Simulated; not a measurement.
Input

```
crystal:
  lattice:
    - [2.9280834897, 0.0, 0.0]
    - [-1.4640417448, 2.5357946865, 0.0]
    - [0.0, 0.0, 4.3701398237]
  atoms:
    - { symbol: Ti, position: [0.0, 0.0, 0.0] }
    - { symbol: Al, position: [0.3333333333, 0.6666666667, 0.5] }
basis:
  ecutwfc: 420
kpoints:
  mp_grid: { grid: [24, 24, 14] }
hamiltonian:
  xc: pbesol
scf:
  occupations: { method: gaussian, width: 0.15 }
output:
  forces: true
  stress: true
  eigenvalues: true
  write_density: true
  write_potential: true
  elf: true
  volumetric_format: npy
```

Command:

```sh
dft run input.yaml --threads 1 --pin off --max-ram 2560MiB --backend cpu --events-out ev --progress --plain --runs-dir out
```

Below, planes, directions and counts refer to the conventional cell (a = 2.93 Å, b = 2.93 Å, c = 4.37 Å, α = 90.00°, β = 90.00°, γ = 120.00°).

Space group P-6m2; a cell that goes back to a database of computed crystals (as listed there, or changed since), not necessarily the ambient phase; computed without spin polarisation.

Theory: DFT PBEsol, scalar-relativistic, plane waves, PAW.

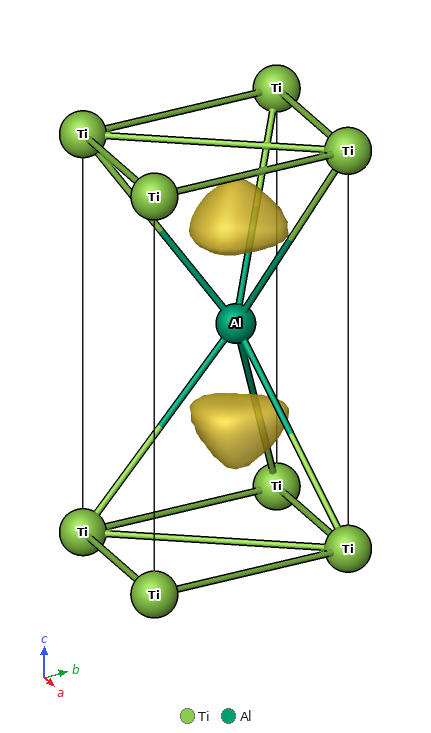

TiAl. Isosurface of the ELF at 0.75 (yellow), seen slightly off an axis. Only the valence region is drawn (cores and ρ < 0.01 e/Å³ removed). Sticks mark near contacts.

Core electrons are frozen (PAW), and the valence fields are smoothed inside the atomic spheres.

Describe the localisation domains.

Answer. The ELF exceeds this value in two pockets between the atoms, centred on no nucleus (multi-centre or interstitial), counted in one cell of 2 atoms. Any copies at cell faces, edges or corners count once.

Values along some short contacts:
Ti–Al (2.76 Å): the ELF is about 0.40 at the midpoint. Ti–Ti (2.93 Å): the ELF is about 0.25 at the midpoint: no localised pair shows between them.

Does the calculation make it a metal, or give it a gap?

Answer. It is metallic or semimetallic at this level of theory: no gap opens.

Cost: the PBEsol single point behind this (2 atoms in its input) took 18 s of wall time on one thread of Arm Neoverse V2, with a peak memory of 0.48 GiB. The host was shared, so the time is rough. The program was a development build.
